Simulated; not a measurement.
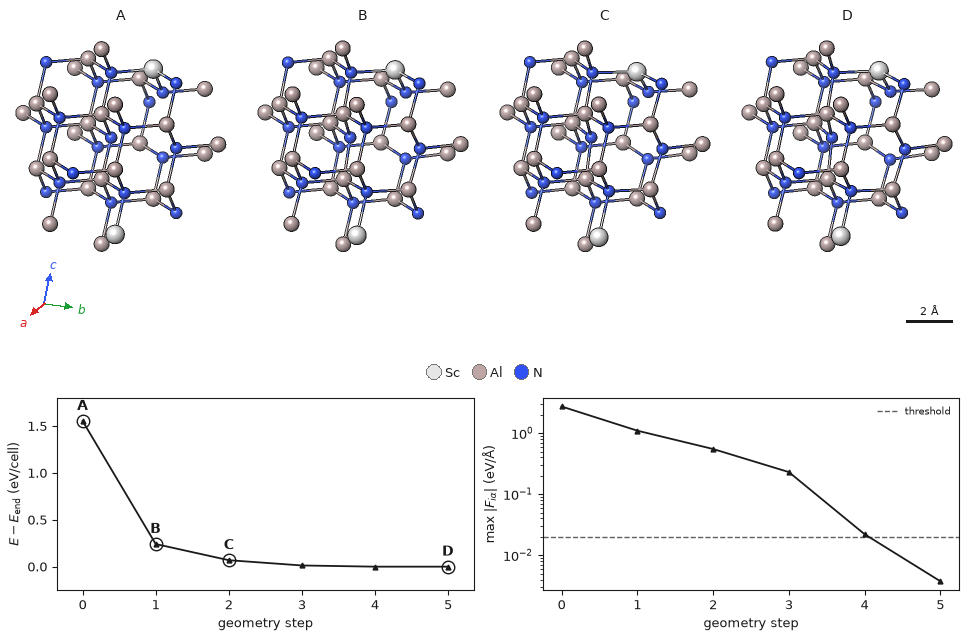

Frames of a relaxation of a defect cell of composition ScAl$_{14}$N$_{16}$, marked on the history of the run. A ball-and-stick model of the atoms within 5.0 Å of the atom that moves most (axes of the conventional cell (2 times the calculation's cell) (origin shifted)), seen from a free direction. Lengths and directions refer to the drawn axes.

Case: Sc after trading places with the vacancy, charge +0, atoms relaxed.

The calculation used an electronic-structure code, DFT PBE, scalar-relativistic, plane waves, PAW.

Input
```yaml
crystal:
  lattice:
    - [-4.4031742015, -4.4031742015, 4.4031742015]
    - [4.4031742015, -4.4031742015, -4.4031742015]
    - [4.4031742015, 4.4031742015, 4.4031742015]
  atoms:
    - { symbol: Sc, position: [0.0, 0.0, 1.0] }
    - { symbol: Al, position: [0.5, 0.75, 0.75] }
    - { symbol: Al, position: [0.25, 0.75, 0.0] }
    - { symbol: Al, position: [0.0, 0.75, 0.25] }
    - { symbol: Al, position: [0.75, 0.0, 0.25] }
    - { symbol: Al, position: [0.5, 0.0, 0.5] }
    - { symbol: Al, position: [0.0, 0.25, 0.75] }
    - { symbol: Al, position: [0.75, 0.5, 0.75] }
    - { symbol: Al, position: [0.5, 0.5, 0.0] }
    - { symbol: Al, position: [0.25, 0.5, 0.25] }
    - { symbol: Al, position: [0.0, 0.5, 0.5] }
    - { symbol: Al, position: [0.75, 0.75, 0.5] }
    - { symbol: Al, position: [0.75, 0.25, 0.0] }
    - { symbol: Al, position: [0.5, 0.25, 0.25] }
    - { symbol: Al, position: [0.25, 0.25, 0.5] }
    - { symbol: "N", position: [0.25, 0.75, 0.75] }
    - { symbol: "N", position: [0.0, 0.75, 0.0], spin: -0.33 }
    - { symbol: "N", position: [0.5, 0.5, 0.75] }
    - { symbol: "N", position: [0.25, 0.5, 0.0] }
    - { symbol: "N", position: [0.0, 0.5, 0.25] }
    - { symbol: "N", position: [0.75, 0.75, 0.25] }
    - { symbol: "N", position: [0.5, 0.75, 0.5] }
    - { symbol: "N", position: [0.0, 0.0, 0.75], spin: 0.44 }
    - { symbol: "N", position: [0.75, 0.25, 0.75] }
    - { symbol: "N", position: [0.5, 0.25, 0.0] }
    - { symbol: "N", position: [0.25, 0.25, 0.25], spin: -0.33 }
    - { symbol: "N", position: [0.0, 0.25, 0.5] }
    - { symbol: "N", position: [0.75, 0.5, 0.5] }
    - { symbol: "N", position: [0.75, 0.0, 0.0], spin: 0.52 }
    - { symbol: "N", position: [0.5, 0.0, 0.25] }
    - { symbol: "N", position: [0.25, 0.0, 0.5] }
basis:
  ecutwfc: 420
  xc_grid: 2
kpoints:
  mp_grid: { grid: [2, 2, 2], shift: [0.5, 0.5, 0.5] }
hamiltonian:
  xc: pbe
scf:
  occupations: { method: gaussian, width: 0.02 }
output:
  forces: true
  stress: false
  eigenvalues: true
  populations: true
  write_density: true
  write_potential: true
  elf: true
  volumetric_format: npy
magnetization:
  spin_polarized: true
relax:
  adjacent_minimum: "off"
  f_tol: 0.02
  max_steps: 60
```

Run as
```bash
dft run input.yaml --threads 4 --pin off --max-ram 8192MiB --backend cpu --events-out ev --progress --plain --runs-dir out
```

Describe the path.

Answer. Over 5 geometry steps the energy falls by 1.554 eV per cell of the calculation. Largest force component: 2.7 eV/Å at the start, 0.0037 eV/Å at the end. The largest moves, 0.24 Å, are those of N16 and N25. N16 goes along [1 −1 0]. Largest moves by element: N 0.24 Å, Sc 0.08 Å, Al 0.06 Å. The cell doesn't change. Near-neighbour distances that change, for instance: Sc1–N29 1.907 → 2.072 Å, Sc1–N17 1.907 → 2.046 Å, Sc1–N23 1.907 → 2.014 Å, Al12–N23 1.907 → 1.847 Å. Bond angles that change, for instance: Al7–N23–Al12 109.5° → 118.5°, Al4–N31–Al15 109.5° → 117.3°, N16–Al2–N18 109.5° → 101.8°. From step 0 to 1: N atoms move most (0.14 Å), energy −1.313 eV per cell of the calculation. From step 1 to 2: Sc1 moves most (0.08 Å), energy −0.173 eV per cell of the calculation. From step 2 to 5: N atoms move most (0.06 Å), energy −69.1 meV per cell of the calculation.

```tsv
step	E − E(0), meV/atom	largest force component, eV/Å
0	0.00	2.7357
1	-42.34	1.0985
2	-47.91	0.5502
3	-49.73	0.2305
4	-50.14	0.0221
5	-50.14	0.0037
```

Limits of the set-up: the periodic images lie only 7.6 Å apart, so the values are limited by the cell's size.

Time and hardware: a run of the PBE relaxation behind this (31 atoms in its input) took 1.8 min on 4 threads of Arm Neoverse N1, with a peak memory of 1 GiB. The host was shared, so the time is rough. The program was a development build.
